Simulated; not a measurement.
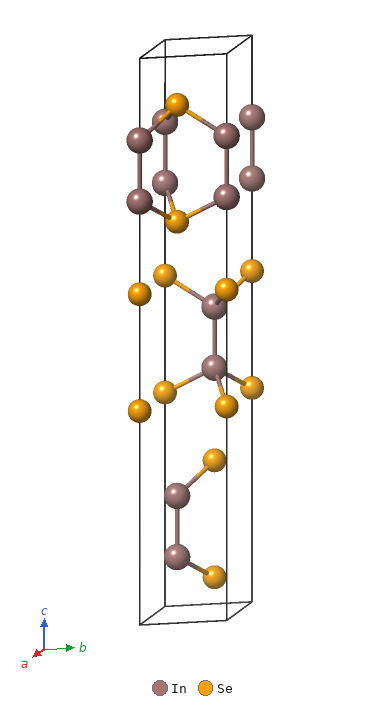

View slightly off an axis, drawn as a ball-and-stick model. One conventional unit cell is outlined, and atoms on its boundary appear in each equivalent place.

- Chemical formula InSe.
- Space group P3m1 (No. 156), lattice primitive hexagonal.
- The cell comprises 6 formula units: 6 In, 6 Se.
- Each In atom has three Se and one In in a distorted tetrahedral arrangement around it. The neighbours of Se are three In in a trigonal pyramidal arrangement.
- The bonds build InSe layers parallel to (001).

The starting point was an entry, possibly a prediction, of the Crystallography Open Database. The cell was then strained or its atoms displaced on purpose. A calculation with the program used it as input.

Run time: the PBEsol single point behind this (12 atoms in its input) took 24 s of wall time on 2 threads of Intel Xeon 6975P-C (Granite Rapids), with a peak memory of 1.2 GiB. The host was shared, so the time is rough. The program was a development build.
